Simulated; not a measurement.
**From RbCl to LiF**

System: RbCl (Fm-3m, 2 atoms in the cell).
Method of the first run: DFT r2SCAN, scalar-relativistic, plane waves, PAW, no spin polarisation.
System of the second run: LiF (Fm-3m, 2 atoms in the cell).

On the first run: The structure was made by swapping elements on the sites of another compound; it need not be a known phase. On the second run: The structure was made by swapping elements on the sites of another compound; it need not be a known phase. It belongs to a series of runs on one base structure; here: Cl -> F, Cs -> Li on all its sites, cell and atoms relaxed. Text and figures count atoms from 1; the logs count them from 0 in places.

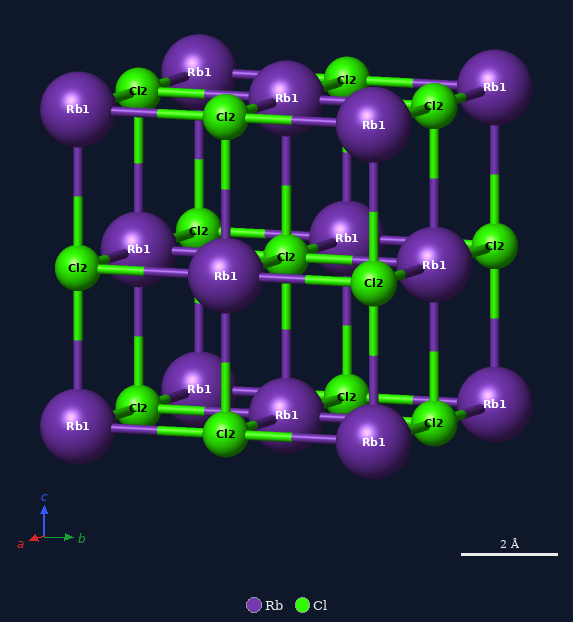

**Figure 1.** The structure as given in the input (ball-and-stick view of the cell 4 times as large as that of the calculation, set on its symmetry axes, seen slightly off an axis; atoms are numbered from 1 in the order of the input).

## The input, the first run
```yaml
crystal:
  lattice:
    - [0.0, 3.3354799911, 3.3354799911]
    - [3.3354799911, 0.0, 3.3354799911]
    - [3.3354799911, 3.3354799911, 0.0]
  atoms:
    - { symbol: Rb, position: [0.0, 0.0, 0.0] }
    - { symbol: Cl, position: [0.5, 0.5, 0.5] }
basis:
  ecutwfc: 500
kpoints:
  mp_grid: { grid: [6, 6, 6] }
hamiltonian:
  xc: r2scan
scf:
  occupations: { method: gaussian, width: 0.02 }
output:
  forces: true
  stress: true
  eigenvalues: true
relax:
  adjacent_minimum: "off"
  f_tol: 0.01
  max_steps: 60
  cell: { stress_tol: 0.1 }
```

Command:
```bash
dft run input.yaml --threads 1 --pin off --max-ram 1331MiB --backend cpu --events-out ev --progress --plain --runs-dir out
```

Hardware: 1 thread of an x86-64 CPU, shared host.

## Output, shortened to warnings, some set-up lines, iterations and results (the first run)
```
Basis set: ecut = 500 eV, 1893 PW (Γ), exchange–correlation on 144×144×144 points (64 copies of the dense FFT grid, shifted against one another)
Symmetry: 48 space group operations
k-points: 16 of 216
Initial density: superposition of atomic densities (neutral atoms: chi_scale 0, normalization atom), corrected by the library's trained network
[...]
SCF iter   1: F=—  HF=-4365.940862 eV  |F-HF|=—  |Δ(HF+E_count)|=         —  Δρ=3.75e-3  dr2=4.90e-3  dr2_τ=1.63e-3  ethr=1.77e-3  ⟨swp⟩=8.6  Hψ=1403  notcnv=0
SCF iter   2: F=—  HF=-4365.962091 eV  |F-HF|=—  |Δ(HF+E_count)|=   2.12e-2  Δρ=1.80e-3  dr2=8.37e-4  dr2_τ=1.07e-4  ethr=3.06e-5  ⟨swp⟩=3.0  Hψ=576  notcnv=0
SCF iter   3: F=—  HF=-4365.962340 eV  |F-HF|=—  |Δ(HF+E_count)|=   2.49e-4  Δρ=5.83e-4  dr2=1.10e-4  dr2_τ=3.47e-5  ethr=5.23e-6  ⟨swp⟩=3.0  Hψ=368  notcnv=0
SCF iter   4: F=—  HF=-4365.962359 eV  |F-HF|=—  |Δ(HF+E_count)|=   1.84e-5  Δρ=5.56e-5  dr2=1.47e-6  dr2_τ=1.18e-7  ethr=6.90e-7  ⟨swp⟩=2.0  Hψ=240  notcnv=0
SCF iter   5: F=—  HF=-4365.962353 eV  |F-HF|=—  |Δ(HF+E_count)|=   5.66e-6  Δρ=9.96e-6  dr2=3.49e-8  dr2_τ=2.69e-8  ethr=9.16e-9  ⟨swp⟩=2.0  Hψ=315  notcnv=0
[... 18 lines ...]
SCF iter   2: F=—  HF=-4365.964710 eV  |F-HF|=—  |Δ(HF+E_count)|=   5.74e-9  Δρ=1.65e-5  dr2=2.22e-8  dr2_τ=2.97e-8  ethr=1.10e-9  ⟨swp⟩=2.9  Hψ=375  notcnv=0
SCF iter   3: F=—  HF=-4365.964710 eV  |F-HF|=—  |Δ(HF+E_count)|=   9.94e-8  Δρ=6.04e-6  dr2=3.88e-9  dr2_τ=4.78e-9  ethr=1.39e-10  ⟨swp⟩=2.0  Hψ=310  notcnv=0
SCF iter   4: F=-4365.964710 eV  HF=-4365.964710 eV  |F-HF|=3.37e-11  |Δ(HF+E_count)|=   1.46e-8  Δρ=3.67e-7  dr2=3.44e-11  dr2_τ=2.58e-11  ethr=1.00e-12  ⟨swp⟩=4.3  Hψ=1011  …
SCF 4 converged in 4 iterations: F = -4365.964710 eV  dr2 = 3.44e-11
relax step   4: F+E_penalty+E_count = -4365.96470970 eV  Δ(F+E_penalty+E_count) = +2.085e-4 eV  max|allowed force component| = 1.196e-29 eV/Å  Δτ_max = 0.0000 Å  P = +0.011 …
basis re-selected at this cell: Δ(F+E_penalty+E_count) = +2.085e-4 eV, ΔP = -0.001 GPa vs the last step (what re-selecting the basis moved, of the pressure what is left beyond the Pulay correction that the steps carried, after the strain that the cell walked since its last selection, with what the …
SCF converged after 4 iterations
Free energy (F): -4365.964710 eV
Harris-Foulkes:  -4365.964710 eV  (|F-HF|=3.37e-11)
Internal energy: -4365.964710 eV  (E = F + TS)
E sigma→0 (E₀):  -4365.964710 eV
Fermi energy:    3.265157 eV
--- Per-component energies (eV) ---
  E_band       = -118.004174
  E_kinetic    = 354.842058
  E_local      = -814.039697  (includes V_loc(G=0)·N_el)
  E_nonlocal   = 200.377639
  E_hartree    = 222.649620
  E_xc         = -229.798726
  E_vxc        = -287.214712  (∫ρ·V_xc dr)
  E_paw        = -3301.346847  (= ΣΔE_a)
  E_vpaw       = -32.835049  (= ΣTr[D̂ρ^β])
  E_aug_tail   = 0.000037  (compensation charges beyond the density's cutoff)
  E_vtau       = 15.566249  (kinetic-family band-sum trace: ∫τ·v_τ [+ j·A + Jᵃ·Aᵃ] dr)
  E_ewald      = -798.365459
  E_core_change = -0.283334  (= ΣΔE_core)
  E_smearing   = -0.000000  (= −TS)
  E_closure    = 0.000000  (closes the sum)
  Σ components = -4365.964710   (vs F -4365.964710, Δ=0.00e0)
--- Forces (eV/Å), atoms counted from 1 ---
  atom   1  Rb    -0.00000000     0.00000000    -0.00000000
  atom   2  Cl     0.00000000    -0.00000000    -0.00000000
  max |Σ_I F_I| component: 1.81e-29 eV/Å
--- Stress (GPa, compression-positive) ---
        0.010621      -0.000000      -0.000000
       -0.000000       0.010621      -0.000000
       -0.000000      -0.000000       0.010621
  P = ⅓ Tr σ = 0.0106 GPa (0.106 kbar)
--- Relaxed structure (3 steps of the walk, 3 accepted, 1 SCFs on fresh bases) ---
  F+E_penalty+E_count = -4365.96470970 eV   max|allowed force component| = 1.196e-29 eV/Å   (the final SCF, on the basis selected at the relaxed cell)
  cell:  # Å, volume = 72.3125 Å³
    - [1.878918437130249e-34, 3.3066977822082513, 3.3066977822082513]
    - [3.3066977822082513, 3.503068272615718e-34, 3.3066977822082513]
    - [3.3066977822082513, 3.3066977822082513, 5.413832784951563e-35]
  atoms:
    - { symbol: Rb, position: [1.6239575662017461e-35, -2.646449367167696e-35, -4.81172612173539e-36] }
[...]
```

The input of the second run differs as follows (lines with − go, lines with + come):
```diff
-    - [0.0, 3.3354799911, 3.3354799911]
-    - [3.3354799911, 0.0, 3.3354799911]
-    - [3.3354799911, 3.3354799911, 0.0]
+    - [0.0, 1.9951010073, 1.9951010073]
+    - [1.9951010073, 0.0, 1.9951010073]
+    - [1.9951010073, 1.9951010073, 0.0]
-    - { symbol: Rb, position: [0.0, 0.0, 0.0] }
-    - { symbol: Cl, position: [0.5, 0.5, 0.5] }
+    - { symbol: Li, position: [0.0, 0.0, 0.0] }
+    - { symbol: F, position: [0.5, 0.5, 0.5] }
-  mp_grid: { grid: [6, 6, 6] }
+  mp_grid: { grid: [10, 10, 10] }
```

How does the second run compare with the first run?

The total energies belong to different systems, so their difference says nothing on which is more stable or more accurate. The gap on the mesh goes from 5.55 to 10.33 eV. The volume per atom goes from 36.16 to 7.94 Å³. The SCF takes 10 iterations over all geometry steps against 20. The irreducible k-points go from 16 to 47.

## Output, shortened to warnings, some set-up lines, iterations and results (the second run)
```
Basis set: ecut = 500 eV, 411 PW (Γ), exchange–correlation on 96×96×96 points (64 copies of the dense FFT grid, shifted against one another)
Symmetry: 48 space group operations
k-points: 47 of 1000
Initial density: superposition of atomic densities (neutral atoms: chi_scale 0, normalization atom), corrected by the library's trained network
[...]
SCF iter   1: F=—  HF=-1018.288604 eV  |F-HF|=—  |Δ(HF+E_count)|=         —  Δρ=7.45e-3  dr2=7.78e-3  dr2_τ=3.41e-2  ethr=1.77e-3  ⟨swp⟩=5.9  Hψ=2713  notcnv=0
SCF iter   2: F=—  HF=-1018.331966 eV  |F-HF|=—  |Δ(HF+E_count)|=   4.34e-2  Δρ=4.36e-3  dr2=7.29e-4  dr2_τ=2.76e-4  ethr=7.78e-5  ⟨swp⟩=3.0  Hψ=1353  notcnv=0
SCF iter   3: F=—  HF=-1018.331908 eV  |F-HF|=—  |Δ(HF+E_count)|=   5.75e-5  Δρ=1.47e-3  dr2=1.59e-4  dr2_τ=2.75e-5  ethr=7.29e-6  ⟨swp⟩=2.4  Hψ=755  notcnv=0
SCF iter   4: F=—  HF=-1018.331877 eV  |F-HF|=—  |Δ(HF+E_count)|=   3.13e-5  Δρ=4.49e-4  dr2=1.33e-5  dr2_τ=2.24e-6  ethr=1.59e-6  ⟨swp⟩=1.0  Hψ=423  notcnv=0
SCF iter   5: F=—  HF=-1018.331876 eV  |F-HF|=—  |Δ(HF+E_count)|=   1.46e-6  Δρ=7.28e-5  dr2=2.55e-7  dr2_τ=6.32e-8  ethr=1.33e-7  ⟨swp⟩=1.0  Hψ=423  notcnv=0
SCF iter   6: F=-1018.331876 eV  HF=-1018.331876 eV  |F-HF|=6.55e-9  |Δ(HF+E_count)|=   7.06e-8  Δρ=8.56e-6  dr2=3.19e-9  dr2_τ=1.06e-9  ethr=1.00e-9  ⟨swp⟩=4.0  Hψ=1871  …
SCF 1 converged in 6 iterations: F = -1018.331876 eV  dr2 = 3.19e-9
relax step   1: F+E_penalty+E_count = -1018.33187574 eV  Δ(F+E_penalty+E_count) = +0.000e0 eV  max|allowed force component| = 1.388e-29 eV/Å  Δτ_max = 0.0000 Å  P = -0.000 …
SCF iter   1: F=—  HF=-1018.331876 eV  |F-HF|=—  |Δ(HF+E_count)|=         —  Δρ=8.50e-6  dr2=3.14e-9  dr2_τ=1.06e-9  ethr=9.31e-9  ⟨swp⟩=2.5  Hψ=3793  notcnv=0
SCF iter   2: F=—  HF=-1018.331876 eV  |F-HF|=—  |Δ(HF+E_count)|=   7.79e-9  Δρ=3.54e-6  dr2=5.62e-10  dr2_τ=1.83e-10  ethr=3.14e-11  ⟨swp⟩=2.0  Hψ=613  notcnv=0
SCF iter   3: F=—  HF=-1018.331876 eV  |F-HF|=—  |Δ(HF+E_count)|=  9.48e-10  Δρ=1.51e-6  dr2=1.54e-10  dr2_τ=2.83e-11  ethr=5.62e-12  ⟨swp⟩=2.0  Hψ=658  notcnv=0
SCF iter   4: F=-1018.331876 eV  HF=-1018.331876 eV  |F-HF|=2.96e-12  |Δ(HF+E_count)|=  3.67e-11  Δρ=1.83e-7  dr2=1.51e-12  dr2_τ=4.53e-13  ethr=1.00e-12  ⟨swp⟩=3.9  Hψ=1160  …
SCF 2 converged in 4 iterations: F = -1018.331876 eV  dr2 = 1.51e-12
relax step   2: F+E_penalty+E_count = -1018.33187574 eV  Δ(F+E_penalty+E_count) = -1.349e-9 eV  max|allowed force component| = 1.749e-29 eV/Å  Δτ_max = 0.0000 Å  P = -0.000 …
basis re-selected at this cell: Δ(F+E_penalty+E_count) = -1.349e-9 eV, ΔP = -0.000 GPa vs the last step (what re-selecting the basis moved, of the pressure what is left beyond the Pulay correction that the steps carried, after the strain that the cell walked since its last selection, with what the …
SCF converged after 4 iterations
Free energy (F): -1018.331876 eV
Harris-Foulkes:  -1018.331876 eV  (|F-HF|=2.96e-12)
Internal energy: -1018.331876 eV  (E = F + TS)
E sigma→0 (E₀):  -1018.331876 eV
Fermi energy:    5.759805 eV
--- Per-component energies (eV) ---
  E_band       = -126.298223
  E_kinetic    = 232.556351
  E_local      = -634.545259  (includes V_loc(G=0)·N_el)
  E_nonlocal   = 39.687698
  E_hartree    = 222.676670
  E_xc         = -91.165386
  E_vxc        = -133.351152  (∫ρ·V_xc dr)
  E_paw        = -225.104502  (= ΣΔE_a)
  E_vpaw       = -85.666229  (= ΣTr[D̂ρ^β])
  E_aug_tail   = 0.001153  (compensation charges beyond the density's cutoff)
  E_vtau       = 9.665892  (kinetic-family band-sum trace: ∫τ·v_τ [+ j·A + Jᵃ·Aᵃ] dr)
  E_ewald      = -562.407208
  E_core_change = -0.031392  (= ΣΔE_core)
  E_smearing   = -0.000000  (= −TS)
  E_closure    = 0.000000  (closes the sum)
  Σ components = -1018.331876   (vs F -1018.331876, Δ=0.00e0)
--- Forces (eV/Å), atoms counted from 1 ---
  atom   1  Li    -0.00000000    -0.00000000    -0.00000000
  atom   2  F      0.00000000    -0.00000000    -0.00000000
  max |Σ_I F_I| component: 3.44e-29 eV/Å
--- Stress (GPa, compression-positive) ---
       -0.000386       0.000000      -0.000000
       -0.000000      -0.000386       0.000000
        0.000000      -0.000000      -0.000386
  P = ⅓ Tr σ = -0.0004 GPa (-0.004 kbar)
--- Relaxed structure (1 steps of the walk, 1 accepted, 1 SCFs on fresh bases) ---
  F+E_penalty+E_count = -1018.33187574 eV   max|allowed force component| = 1.749e-29 eV/Å   (the final SCF, on the basis selected at the relaxed cell)
  cell:  # Å, volume = 15.8827 Å³
    - [0.0, 1.9951010073, 1.9951010073]
    - [1.9951010073, 0.0, 1.9951010073]
    - [1.9951010073, 1.9951010073, 0.0]
  atoms:
    - { symbol: Li, position: [0.0, 0.0, 0.0] }
    - { symbol: F, position: [0.5, 0.5, 0.5] }
```

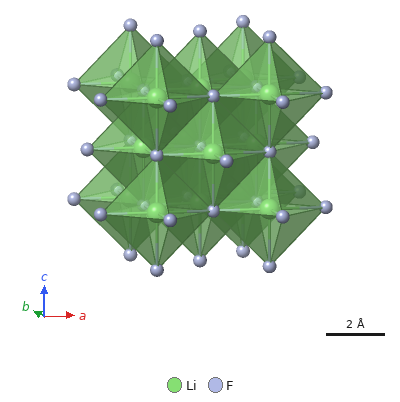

**Figure 2.** The input structure of the second run (polyhedral view of the cell 4 times as large as that of the calculation, set on its symmetry axes, seen slightly off an axis; polyhedra are completed across the faces of the cell).

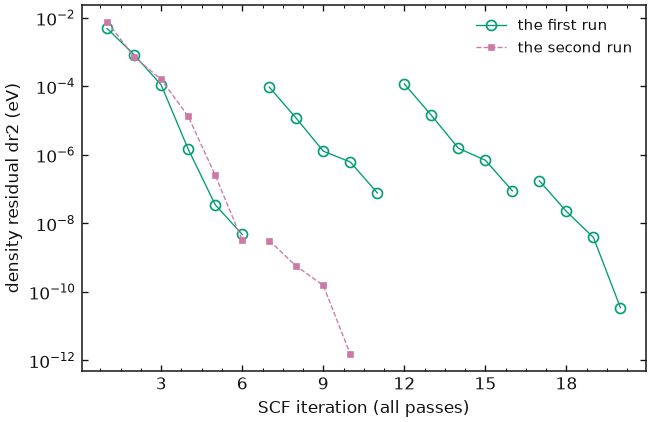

**Figure 3.** Convergence of the two runs: density residual dr2 against the SCF iteration. A break in a curve parts two SCF passes. The first run takes 20 iterations in all, and the second run takes 10.

## The two runs side by side

| quantity | the first run | the second run |
| --- | --- | --- |
| outcome | converged | converged |
| free energy per atom (eV) | −2182.9824 | −509.1659 |
| gap on the mesh (eV) | 5.55 | 10.33 |
| pressure (GPa) | 0.01 | 0.00 |
| volume per atom (Å³) | 36.16 | 7.94 |
| largest force (eV/Å) | 0.000 | 0.000 |
| SCF iterations | 20 | 10 |
| irreducible k-points | 16 | 47 |
| wall time (shared host) | 5.5 s | 1.6 s |
